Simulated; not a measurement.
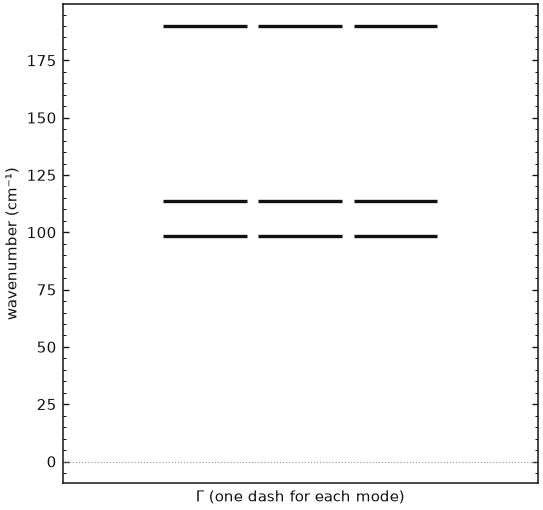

The picture above shows the zone-centre optical phonon frequencies (the three acoustic modes are left out).

Calculation: harmonic phonon frequencies at the zone centre with atoms at rest in the given cell, without the long-range term of polar modes, the three translations left out, imaginary frequencies are negative; plane waves with PAW datasets, Γ-centred k mesh. Level: LDA, no spin polarisation.

> For which of these solids was it computed?
A. Sb₂Au, Fm-3m (No. 225), 25.8 Å³/atom
B. SnPt₃, Pm-3m (No. 221), 15.5 Å³/atom
C. TiZn₃, Pm-3m (No. 221), 13.8 Å³/atom

B, SnPt₃: modes from 98.4 to 190.1 cm⁻¹. The others give: Sb₂Au, modes from 81.9 to 101.8 cm⁻¹; TiZn₃, modes from 147.8 to 273.4 cm⁻¹.

For Sb₂Au, limits of the calculation: metal sensitive to the k mesh.

For SnPt₃, limits of the calculation: metal sensitive to the k mesh.

For TiZn₃, limits of the calculation: metal sensitive to the k mesh.

Timing: 3 timed runs behind this (LDA phonon) took 1.9 to 4.8 min of wall time each, on one thread of Arm Neoverse V1. Launch command: `dft run input.yaml --threads 1 --pin off --max-ram 3072MiB --backend cpu --events-out ev --progress --plain --runs-dir out`. The hosts were shared, and the program was a development build.
